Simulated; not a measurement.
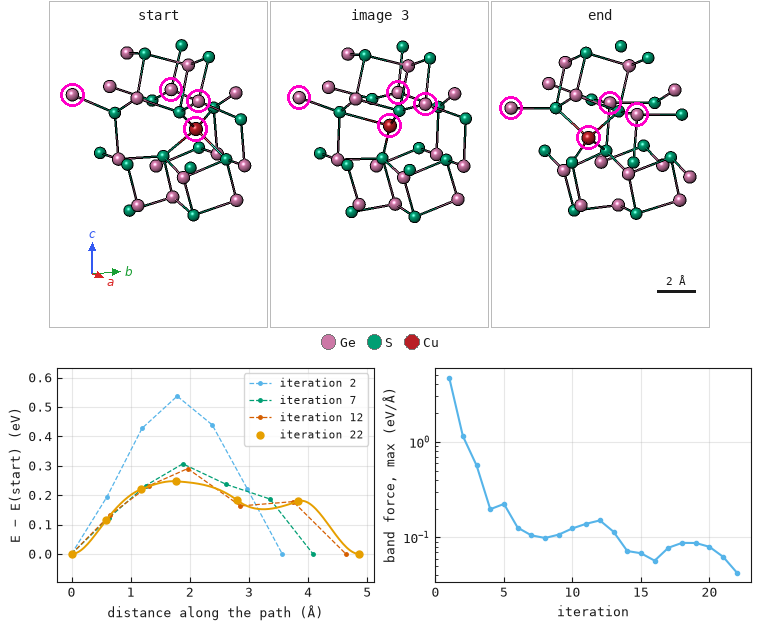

A search for the minimum-energy path of a defect cell of composition CuGe8S8 (cell charge +1) (17 atoms in the cell) by the nudged elastic band. Images are numbered from 0 (start) to 6 (end). The plot follows the band through its iterations. A ball-and-stick model of the atoms within 5.7 Å of the middle of the path, seen slightly off an axis. The atoms that move most are ringed. Bonds to atoms that aren't drawn are left out.

Computed with DFT PBE, scalar-relativistic, plane waves, PAW. Set-up: plane-wave cutoff 420 eV; k-point mesh 3 × 3 × 2; Gaussian smearing 0.02 eV; 5 movable images; climbing image.

> Judge this run.

The run is converged, with reservations. The band converged in 22 iterations. The largest component of the band force went from 4.7 to 0.043 eV/Å. The climbing image converged on the top of the path. Its curvatures weren't checked. The first iteration put the highest image at 1.991 eV. The barrier is about 0.247 eV in both directions, with image 3 at the top; the ends have the same energy.

Limits of the set-up: the periodic images lie only 5.8 Å apart, so the values are limited by the cell's size; the cell is charged, on a uniform background, and energies carry no finite-size correction.

Cost: 7.2 min on 4 threads of AMD EPYC 9R45 96-Core Processor (Zen 5), with other jobs on the host, peak memory 2.4 GiB.
